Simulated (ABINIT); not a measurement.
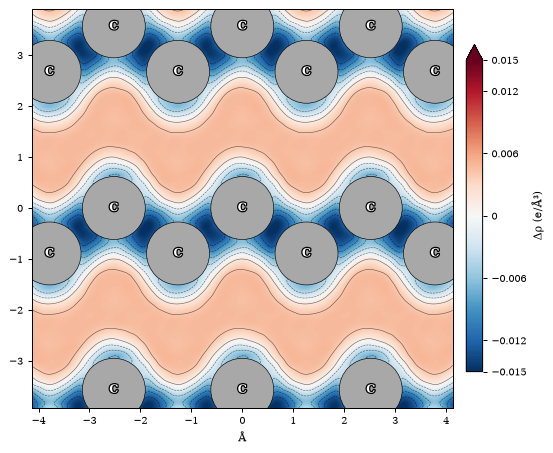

C. Difference of the valence pseudo-densities of two functionals at the same geometry, on the (11̄0) plane of the calculation cell: one of LDA and PBE less the other.

Both computed with ABINIT (plane waves, PAW), on the same k-point mesh. Grey discs cover the atomic cores.

```
C
1.0
     0.00000    1.78337    1.78337
     1.78337    0.00000    1.78337
     1.78337    1.78337    0.00000
C
2
Direct
  0.75000 0.75000 0.75000
  0.50000 0.50000 0.50000
```

### Which was subtracted from which, and what does the map show?

It is LDA less PBE. Against PBE, LDA gives less density around C (−0.007 e/Å³ on average at 0.8 Å from the nucleus), more density in the space between the atoms (+0.005 e/Å³ on average) and a change of −0.015 e/Å³ at the midpoint of C–C.

Wall times with 2 atoms in the input: LDA band structure, 9.8 s; PBE band structure, 12 s. They ran on one thread of Arm Neoverse V1. The times give a sense of scale, and aren't a controlled comparison. The hosts were shared with other jobs, which can slow a run.
